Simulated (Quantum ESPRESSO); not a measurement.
Electronic-structure run of Te$_{3}$As$_{2}$ (part 2 of 2)

Te$_{3}$As$_{2}$ (10 atoms in the cell); Kohn-Sham DFT of a periodic cell, PBEsol, GBRV 1.5 PBEsol, no spin polarisation (Quantum ESPRESSO 7.5); cutoff 612.26 eV, 7×7×3 k-mesh, fermi-dirac of 0.05 eV. The structure derives from an entry of the Crystallography Open Database.

Geometry of the input (Å; fractional positions):
```
7.1787  -2.0099  0.0000
7.1787  2.0099  0.0000
-0.8812  0.0000  9.8597
Te 0.6256  0.6256  0.9645
Te 0.3744  0.3744  0.0355
Te 0.2223  0.2223  0.6610
Te 0.7777  0.7777  0.3390
Te 0.9711  0.9711  0.7132
Te 0.0289  0.0289  0.2868
As 0.3867  0.3867  0.5594
As 0.6133  0.6133  0.4406
As 0.7974  0.7974  0.8592
As 0.2026  0.2026  0.1408
```

Log, continued:
```
    -6.9472  -6.6114  -5.8092  -4.7459  -4.7002  -4.6686  -4.3979  -3.4876
    -2.8711  -2.5730   0.8624   1.2741   1.5842   1.8320   2.2358   2.3798
     2.8102   2.9615   3.3310   3.5866   4.0942   4.2443   4.4855   4.6407
     5.1248   5.5467   5.7731   5.8699   7.4752   7.7472   7.8259   8.4233
     8.5060   8.8552   8.9812   9.2136   9.2525   9.4926

          k = 0.0842 0.3009-0.1356 (  9796 PWs)   bands (ev):

    -6.9446  -6.6274  -5.7532  -4.8450  -4.7945  -4.5004  -4.4415  -3.4682
    -2.8390  -2.5905   0.9641   1.4818   1.5957   1.7730   2.0933   2.1550
     2.2590   3.0911   3.3454   3.9765   4.1096   4.2325   4.5899   5.0879
     5.3169   5.3702   5.7663   5.8511   7.4007   7.6234   7.7955   8.0297
     8.3118   8.4342   8.7807   9.0950   9.2318   9.6235

          k = 0.1264 0.4513 0.0113 (  9782 PWs)   bands (ev):

    -6.2860  -5.7208  -5.5949  -5.2971  -4.7795  -4.6662  -4.0911  -3.6501
    -3.2901  -3.2404   0.5685   0.8947   1.6468   2.0124   2.0617   2.3848
     2.5292   2.6923   2.9637   3.2538   3.4093   3.6207   4.4957   4.6650
     4.8004   5.3260   5.3991   5.5404   7.2197   7.5857   7.7729   7.9499
     8.7683   8.8913   9.0259   9.1411   9.3905   9.6986

          k = 0.1264 0.4513 0.1544 (  9817 PWs)   bands (ev):

    -6.2062  -5.9320  -5.4952  -5.2537  -4.8453  -4.6391  -3.9894  -3.7001
    -3.3927  -3.1515   0.6273   1.0740   1.3933   1.7733   1.9416   2.1208
     2.5889   3.0847   3.1749   3.3269   3.6672   3.7797   4.0432   4.4996
     4.7361   5.1488   5.4736   5.7231   7.4932   7.6255   7.9786   8.1779
     8.3296   8.5607   9.1848   9.3434   9.4740   9.7073

          k = 0.1264 0.4513-0.1318 (  9809 PWs)   bands (ev):

    -6.1876  -5.9803  -5.4481  -5.2665  -4.7766  -4.6764  -4.1171  -3.5256
    -3.4908  -3.1450   0.9219   1.0501   1.2721   1.8501   1.9149   2.0763
     2.4541   2.5690   3.1049   3.3337   3.4372   3.8814   4.2571   5.0419
     5.1846   5.3918   5.5892   5.8063   7.0847   7.1992   7.3941   7.6632
     8.0894   8.7039   9.1764   9.3715   9.6204  10.2490

          k = 0.0842-0.0000 0.0075 (  9766 PWs)   bands (ev):

    -7.6885  -6.7695  -6.6239  -5.4607  -5.1749  -4.8003  -3.5010  -2.9166
    -2.6541  -1.8382   0.6504   2.1892   2.3580   2.8111   2.9272   3.4095
     3.5414   3.7784   3.8144   4.2233   4.4027   4.7748   5.1089   5.3389
     5.4068   5.5983   5.7215   5.9910   7.0815   7.7278   7.7719   8.0711
     8.1848   8.2104   8.4196   8.5043   8.6985   8.8447

          k = 0.0842-0.0000 0.1507 (  9769 PWs)   bands (ev):

    -7.5631  -7.1993  -6.3414  -5.3149  -5.0020  -4.8959  -3.9206  -3.0682
    -2.4078  -1.6247   0.7014   1.8531   2.2712   2.9206   3.1478   3.2180
     3.4030   3.7437   3.9373   4.2484   4.6197   4.7845   5.1514   5.2089
     5.4423   5.7977   6.0081   6.0666   6.8159   7.3587   7.5549   7.6381
     8.0606   8.2839   8.6735   8.7880   9.0196   9.0617

          k = 0.0842-0.0000-0.1356 (  9768 PWs)   bands (ev):

    -7.5655  -7.2077  -6.2668  -5.4362  -5.1728  -4.6544  -3.9256  -3.0782
    -2.2060  -1.8766   1.0368   1.2672   2.6200   2.9322   2.9689   3.2553
     3.4327   3.6220   4.0109   4.5907   4.6718   4.9183   5.0567   5.2541
     5.3101   5.7124   5.9063   6.1590   6.8240   7.1944   7.3597   7.4905
     8.2000   8.2404   8.6708   8.6931   8.8502   9.0815

          k = 0.1264 0.1504 0.0113 (  9762 PWs)   bands (ev):

    -7.4940  -6.6491  -6.4644  -5.3605  -5.1371  -4.7353  -3.6832  -2.9955
    -2.7407  -1.8145   0.9587   1.9046   2.0678   2.3469   2.4658   2.8435
     2.9135   3.2408   3.6243   4.3395   4.4624   4.8417   4.9540   5.0891
     5.2008   5.3701   5.9114   6.1824   7.2478   7.3679   7.8067   7.8756
     8.2184   8.4221   8.6547   8.8249   9.2369   9.4348

          k = 0.1264 0.1504 0.1544 (  9793 PWs)   bands (ev):

    -7.3745  -7.0198  -6.2682  -5.1355  -5.0035  -4.8624  -3.9881  -3.1159
    -2.5351  -1.7535   0.9246   1.7608   2.1656   2.3042   2.5872   2.9650
     3.1154   3.3898   3.5245   3.8545   4.3261   4.5123   4.8202   5.4583
     5.6206   5.6725   5.7740   5.9368   7.2683   7.4038   7.5895   7.9226
     8.0348   8.5883   8.7028   8.9328   9.2020   9.2913

          k = 0.1264 0.1504-0.1318 (  9783 PWs)   bands (ev):

    -7.3751  -7.0381  -6.1733  -5.2951  -5.1800  -4.5612  -4.0259  -3.1862
    -2.1716  -2.0673   1.3001   1.4426   1.7115   2.0699   2.8534   3.0527
     3.2411   3.4797   4.0215   4.1536   4.3494   4.5506   4.7641   4.8277
     5.2087   5.6141   5.8071   6.0784   7.0071   7.5630   7.7614   8.0355
     8.3412   8.6848   8.8313   8.9410   9.1056   9.3033

          k = 0.1685 0.3009 0.0151 (  9794 PWs)   bands (ev):

    -6.9840  -6.2651  -6.0492  -5.0574  -4.8517  -4.6489  -4.3679  -3.1467
    -3.0327  -2.2598   1.1006   1.2751   1.6527   1.7541   2.2273   2.4313
     2.7081   2.7982   3.2504   3.7714   3.9464   4.0781   4.4240   4.8767
     5.0021   5.3934   5.5009   5.6818   7.3682   7.5508   7.8256   8.1299
     8.3164   8.5550   9.3603   9.4080   9.7019   9.8354

          k = 0.1685 0.3009 0.1582 (  9802 PWs)   bands (ev):

    -6.8807  -6.5491  -5.9215  -4.8783  -4.8199  -4.6752  -4.4167  -3.4815
    -2.6856  -2.3667   0.8395   1.4769   1.5786   1.8069   2.1447   2.7118
     2.8581   3.0211   3.3859   3.5257   3.6665   4.2811   4.3976   4.6490
     4.6927   5.1726   5.4053   5.9463   7.4764   7.6015   8.1887   8.4226
     8.5991   8.8034   9.1775   9.2798   9.3204   9.5141

          k = 0.1685 0.3009-0.1281 (  9787 PWs)   bands (ev):

    -6.8734  -6.5843  -5.8339  -4.9942  -4.8902  -4.5010  -4.4943  -3.4493
    -2.6784  -2.3653   1.0191   1.3597   1.7189   1.8435   2.2301   2.2912
     2.3841   2.9090   3.2940   3.6904   3.9127   4.0799   4.5995   4.9653
     5.2554   5.4600   5.6083   5.8413   6.9754   7.3535   7.5691   7.9248
     8.2842   8.7101   9.1675   9.5123   9.6419   9.8823

          k =-0.0842-0.6018-0.0075 (  9804 PWs)   bands (ev):

    -6.2089  -5.7386  -5.5575  -5.3422  -4.8881  -4.7500  -4.1930  -3.5231
    -3.2558  -3.1114   0.5408   0.7644   1.8066   2.1215   2.2164   2.4717
     2.6450   2.6811   3.0399   3.2009   3.2960   3.5480   4.1867   4.4483
     4.6722   5.0163   5.3938   5.6002   7.0479   7.9053   8.2234   8.3490
     8.5504   8.6949   9.1611   9.2229   9.4868   9.7533

          k =-0.0842-0.6018 0.1356 (  9799 PWs)   bands (ev):

    -6.1392  -5.8785  -5.5254  -5.2909  -4.9621  -4.7569  -4.0017  -3.6764
    -3.2359  -3.0992   0.7064   0.9727   1.5129   1.7813   2.0802   2.2196
     2.5529   2.7830   3.0071   3.3354   3.6027   3.7867   4.0770   4.7404
     4.9504   5.1246   5.3337   5.4160   7.1907   7.5243   7.9246   8.0863
     8.3059   8.9392   8.9896   9.3879   9.5175   9.9747

          k =-0.0842-0.6018-0.1507 (  9801 PWs)   bands (ev):

    -6.1176  -5.9332  -5.4852  -5.2966  -4.9178  -4.7659  -4.1317  -3.4973
    -3.3694  -3.0578   0.9190   1.0011   1.4351   1.7620   1.9820   2.0964
     2.5236   2.7254   3.0035   3.1402   3.4311   3.7807   4.6483   4.7301
     4.8228   5.3675   5.5465   5.8340   7.2175   7.3486   7.4091   7.5273
     7.9770   8.4418   9.1073   9.6528   9.9169  10.1177

          k =-0.0421-0.4513-0.0038 (  9790 PWs)   bands (ev):

    -6.3367  -5.7070  -5.6338  -5.2540  -4.7175  -4.5678  -4.0136  -3.6562
    -3.4182  -3.3523   0.6860   0.8503   1.7057   1.8093   2.0860   2.2801
     2.4748   2.6127   2.8777   3.2402   3.3371   3.8667   4.6713   5.0022
     5.1098   5.1462   5.2701   5.9375   7.1007   7.2677   7.8284   7.8788
     8.3158   8.4634   8.8147   9.4830   9.7531   9.8967

          k =-0.0421-0.4513 0.1394 (  9816 PWs)   bands (ev):

    -6.2406  -6.0007  -5.4358  -5.2399  -4.6853  -4.6055  -4.0339  -3.6056
    -3.5272  -3.2738   0.7655   1.1935   1.2198   1.7835   2.0130   2.1111
     2.2226   2.5940   3.2759   3.5181   3.6754   3.7452   4.2153   4.6844
     5.3100   5.3910   5.6232   5.6717   7.1093   7.4655   7.5398   7.9486
     8.5646   8.7681   8.8915   9.1402   9.5172   9.7848

          k =-0.0421-0.4513-0.1469 (  9811 PWs)   bands (ev):

    -6.2471  -5.9832  -5.4582  -5.2298  -4.7325  -4.5672  -3.9852  -3.6793
    -3.4863  -3.2751   0.6481   1.1662   1.3370   1.6986   1.8966   2.1164
     2.5548   2.6920   3.2381   3.5009   3.8384   3.9480   4.1512   4.2386
     4.9311   5.1771   5.5723   5.9053   7.3646   7.5431   8.1136   8.2873
     8.4434   8.6054   8.6931   9.0826   9.4244   9.6360

          k =-0.0000-0.3009-0.0000 (  9788 PWs)   bands (ev):

    -7.0885  -6.2148  -6.1167  -4.7979  -4.6954  -4.5598  -4.3140  -3.2791
    -3.1942  -2.5904   1.0635   1.3987   1.5374   1.6594   2.0259   2.1633
     2.4327   3.0156   3.0298   3.9656   4.1265   4.6192   4.7530   5.0908
     5.5713   5.7829   5.8009   5.8840   7.3457   7.4283   7.6687   7.7452
     8.2222   8.2923   8.3978   9.1065   9.4063   9.5273

          k =-0.0000-0.3009 0.1431 (  9799 PWs)   bands (ev):

    -6.9728  -6.6407  -5.7472  -4.7624  -4.6699  -4.5498  -4.4226  -3.4799
    -2.9345  -2.6883   0.9148   1.3174   1.5682   1.9135   1.9712   2.2515
     2.4673   3.1763   3.3026   3.7976   4.1188   4.3167   4.5182   4.8251
     5.5777   5.6297   5.7187   6.0173   7.2768   7.7364   8.0464   8.1539
     8.4204   8.5027   8.5799   9.0142   9.2915   9.4355

          k = 0.1685-0.0000 0.0151 (  9801 PWs)   bands (ev):

    -7.6094  -6.8300  -6.5818  -5.5721  -5.2775  -4.8792  -3.4224  -2.9383
    -2.6172  -1.4486   1.0234   2.0053   2.1582   2.7117   2.9785   3.5077
     3.5243   3.7468   3.9307   4.2433   4.4569   4.4798   4.5563   4.8587
     5.3975   5.5006   5.8109   6.0463   6.8199   7.4193   7.7457   7.8406
     8.2912   8.4528   8.5123   8.6453   8.9669   9.3112

          k = 0.1685-0.0000 0.1582 (  9790 PWs)   bands (ev):

    -7.4922  -7.1374  -6.4949  -5.2822  -5.2211  -4.9260  -3.8677  -2.9688
    -2.3750  -1.3623   0.9126   2.1367   2.3367   2.8310   3.0731   3.1888
     3.2022   3.4958   3.9009   4.0150   4.5751   4.6620   4.8774   5.2474
     5.3052   5.5592   5.7425   5.9824   7.0476   7.2221   7.5123   7.8529
     8.0347   8.3542   8.7420   8.8015   9.0099   9.2813

          k = 0.1685-0.0000-0.1281 (  9780 PWs)   bands (ev):

    -7.4924  -7.1641  -6.3846  -5.4404  -5.3931  -4.6406  -3.8643  -3.1047
    -1.9055  -1.8125   1.2268   1.5919   2.6225   2.7738   2.8479   3.1971
     3.3918   3.7729   3.7837   3.9892   4.4957   4.6463   4.8875   5.5238
     5.5294   5.6965   5.8514   5.9410   6.7821   6.9793   7.1023   7.3099
     7.9052   8.5310   8.8477   8.9764   9.4450   9.6661

          k = 0.2106 0.1504 0.0188 (  9784 PWs)   bands (ev):

    -7.4054  -6.7213  -6.4183  -5.4759  -5.1749  -4.8915  -3.6438  -2.9399
    -2.6910  -1.4917   1.3867   1.9313   2.0647   2.2671   2.3741   2.5984
     2.9834   3.2227   3.5918   4.0070   4.2265   4.3932   4.8381   5.0929
     5.4395   5.6061   5.9213   6.1505   7.0483   7.1037   7.3187   7.5823
     7.9446   8.6831   8.9440   9.1214   9.5530   9.7588

          k = 0.2106 0.1504 0.1619 (  9787 PWs)   bands (ev):

    -7.2974  -6.9552  -6.4089  -5.2323  -5.1362  -4.8521  -3.9567  -3.1382
    -2.3228  -1.5547   1.2217   1.7171   2.0238   2.5013   2.5297   2.9745
     3.2390   3.3486   3.5424   3.8823   3.9953   4.1926   4.6008   4.9164
     5.4618   5.6087   5.6921   5.9127   7.2861   7.5121   7.7415   8.1432
     8.1884   8.2907   8.7217   8.8265   9.3521   9.7037

          k = 0.2106 0.1504-0.1243 (  9784 PWs)   bands (ev):

    -7.2939  -6.9895  -6.3132  -5.3548  -5.2715  -4.6188  -3.9816  -3.2124
    -2.0306  -1.8042   1.4406   1.6190   1.8468   2.0966   2.7550   2.9166
     3.2290   3.5314   3.6684   4.0067   4.2313   4.4469   4.5886   4.7979
     5.2542   5.3656   5.5308   5.9352   6.9625   7.6955   7.9086   7.9990
     8.2619   8.6152   8.8809   8.9730   9.4005   9.4077

          k =-0.0421-0.7522-0.0038 (  9813 PWs)   bands (ev):

    -6.9066  -6.3211  -6.0078  -5.1358  -4.8835  -4.8026  -4.3858  -3.0680
    -2.9440  -2.0987   1.0399   1.1921   1.9154   2.0410   2.3387   2.4878
     2.5832   2.8647   3.1313   3.6143   3.7344   4.1507   4.2736   4.4081
     5.0433   5.1344   5.3244   5.7155   7.1252   7.8600   8.1171   8.2143
     8.4518   8.6821   9.2354   9.3552   9.6754   9.8598

          k =-0.0421-0.7522 0.1394 (  9791 PWs)   bands (ev):

    -6.8129  -6.5041  -6.0037  -5.0523  -4.8440  -4.6684  -4.4549  -3.4597
    -2.5469  -2.2100   0.8821   1.5459   1.6417   1.8955   2.1865   2.6432
     2.8877   2.9807   3.1617   3.3898   3.7120   4.1379   4.3267   4.6117
     4.8252   5.0931   5.2921   5.9435   7.2481   7.7170   7.9330   8.0803
     8.2265   8.8711   9.1137   9.5415   9.6568   9.9028

          k =-0.0421-0.7522-0.1469 (  9786 PWs)   bands (ev):

    -6.8065  -6.5317  -5.9535  -5.1004  -4.8763  -4.6015  -4.4840  -3.4422
    -2.5520  -2.2037   0.9822   1.3751   1.7229   1.9181   2.3626   2.6091
     2.6406   2.7385   3.1473   3.4220   3.8377   4.0175   4.1487   4.8732
     5.1395   5.4041   5.5161   5.8716   7.0221   7.2554   7.5305   7.7750
     8.6016   8.7712   9.3271   9.6219   9.8306  10.0558

          k =-0.0000-0.6018-0.0000 (  9798 PWs)   bands (ev):

    -6.1665  -5.7525  -5.5427  -5.3609  -4.9400  -4.7773  -4.2414  -3.3745
    -3.3381  -3.0554   0.5889   0.6432   1.9907   2.0740   2.3600   2.5017
     2.5993   2.7722   2.9875   3.1643   3.1924   3.6189   4.1175   4.1945
     4.7563   4.9843   5.0491   5.8841   7.0151   7.9962   8.0224   8.3432
     8.8531   8.9136   9.0336   9.4123   9.4326   9.7422

          k =-0.0000-0.6018 0.1431 (  9802 PWs)   bands (ev):

    -6.0936  -5.8808  -5.5219  -5.3096  -4.9971  -4.8123  -4.0678  -3.5838
    -3.2036  -3.0830   0.8458   0.9305   1.5687   1.7727   2.0735   2.2880
     2.5242   2.6561   2.6821   3.3218   3.6805   3.7450   4.3046   4.7010
     5.0446   5.3101   5.3502   5.3634   7.1567   7.5601   7.6129   7.8882
     8.1230   8.4624   9.2106   9.3605   9.7978  10.0533

          k = 0.2527-0.0000 0.0226 (  9805 PWs)   bands (ev):

    -7.5273  -6.9071  -6.5432  -5.6587  -5.2419  -5.0642  -3.3616  -2.8853
    -2.6127  -1.1436   1.4362   1.9767   2.0629   2.6505   2.8212   3.0250
     3.5942   3.6266   3.7225   4.2109   4.3520   4.4969   4.9388   5.0574
     5.3950   5.5105   5.5801   5.7386   6.7647   6.9190   7.8617   7.8697
     8.3563   8.3687   8.5267   8.5786   8.9791   9.6861

          k = 0.2527-0.0000 0.1657 (  9792 PWs)   bands (ev):

    -7.4220  -7.0902  -6.5975  -5.4274  -5.3135  -4.8567  -3.8281  -3.0322
    -2.1173  -1.2883   1.2504   2.1971   2.4140   2.7805   2.9543   3.0037
     3.1610   3.3812   3.8683   3.9406   3.9885   4.5565   5.0630   5.2193
     5.4948   5.5245   5.7320   5.9154   6.8550   7.1240   7.3971   7.8640
     7.8935   8.4282   8.6951   8.8625   8.9790   9.3475

          k = 0.2527-0.0000-0.1205 (  9779 PWs)   bands (ev):

    -7.4194  -7.1158  -6.5357  -5.4983  -5.3851  -4.7320  -3.8221  -3.1069
    -1.8999  -1.4964   1.3706   2.0733   2.4109   2.7880   2.7882   3.1593
     3.2105   3.4386   3.5526   3.9391   4.3714   4.5924   4.7108   5.3659
     5.6424   5.7534   5.8520   5.9311   6.6506   6.9861   7.2883   7.3173
     7.7473   8.5743   8.9227   8.9791   9.2530   9.4539

          k =-0.0000-0.9027-0.0000 (  9770 PWs)   bands (ev):

    -7.3553  -6.7686  -6.3954  -5.5228  -5.1115  -5.0414  -3.6309  -2.8978
    -2.6719  -1.3510   1.6611   2.0424   2.0773   2.1715   2.3006   2.4946
     3.0291   3.0366   3.4689   3.8890   4.0748   4.2576   4.9414   5.1612
     5.6385   5.7916   5.9429   6.0704   6.7575   6.9695   7.1814   7.5515
     7.6616   8.7156   9.0504   9.4804   9.7952   9.8124

          k =-0.0000-0.9027 0.1431 (  9778 PWs)   bands (ev):

    -7.2530  -6.9448  -6.4328  -5.3751  -5.2015  -4.7450  -3.9547  -3.1930
    -2.1040  -1.5614   1.4822   1.6687   1.9220   2.3949   2.5905   2.8350
     3.1959   3.3253   3.7174   3.9056   4.0432   4.2913   4.4822   4.7622
     5.2786   5.4042   5.6732   5.7376   7.4960   7.5230   7.7561   7.9473
     8.2833   8.5990   8.7306   8.9257   9.0824   9.5612

     the Fermi energy is     6.4648 ev

!    total energy              =    -318.54301890 Ry
     estimated scf accuracy    <          1.1E-09 Ry
     smearing contrib. (-TS)   =      -0.00005675 Ry
     internal energy E=F+TS    =    -318.54296215 Ry

     The total energy is F=E-TS. E is the sum of the following terms:
     one-electron contribution =      32.25707906 Ry
     hartree contribution      =      11.10008532 Ry
     xc contribution           =    -210.84788203 Ry
     ewald contribution        =    -151.05224450 Ry

     convergence has been achieved in  11 iterations

     Forces acting on atoms (cartesian axes, Ry/au):

     atom    1 type  1   force =    -0.00106279   -0.00000000   -0.00103329
     atom    2 type  1   force =     0.00106279   -0.00000000    0.00103329
     atom    3 type  1   force =    -0.00684116    0.00000000    0.00184271
     atom    4 type  1   force =     0.00684116    0.00000000   -0.00184271
     atom    5 type  1   force =    -0.00073020    0.00000000    0.00615330
     atom    6 type  1   force =     0.00073020   -0.00000000   -0.00615330
     atom    7 type  2   force =     0.00061518    0.00000000   -0.00917378
     atom    8 type  2   force =    -0.00061518    0.00000000    0.00917378
     atom    9 type  2   force =     0.00169865   -0.00000000   -0.00500820
     atom   10 type  2   force =    -0.00169865    0.00000000    0.00500820

     Total force =     0.020164     Total SCF correction =     0.000070

     Computing stress (Cartesian axis) and pressure

          total   stress  (Ry/bohr**3)                   (kbar)     P=       -5.33
  -0.00003491   0.00000000  -0.00001898           -5.14        0.00       -2.79
   0.00000000  -0.00002887   0.00000000            0.00       -4.25        0.00
  -0.00001898   0.00000000  -0.00004486           -2.79        0.00       -6.60

=------------------------------------------------------------------------------=
   JOB DONE.
=------------------------------------------------------------------------------=
```

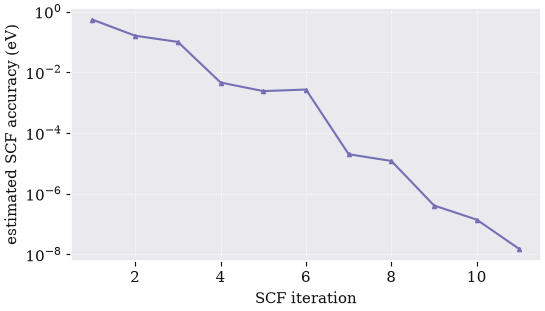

Fig. 1: Convergence of the self-consistent field: estimated SCF accuracy against the iteration. The field takes 11 iterations in all.

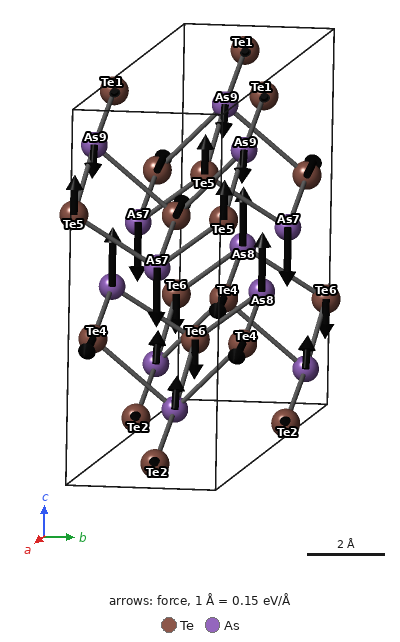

Fig. 2: Forces on the atoms as black arrows (ball-and-stick view of the cell 2 times as large as that of the calculation, set on its symmetry axes, seen slightly off an axis; atoms are numbered from 1 in the order of the input). The largest act on As7, As8 (0.24 eV/Å); Te3, Te4 (0.18 eV/Å); Te5, Te6 (0.16 eV/Å); As9, As10 (0.14 eV/Å). The geometry is not a stationary point of this energy.

The PBEsol band structure behind this (10 atoms in its input) took 20 min of wall time on 2 MPI ranks of Intel Xeon Platinum 8259CL (Skylake/Cascade Lake). The host was shared, so the time is rough.
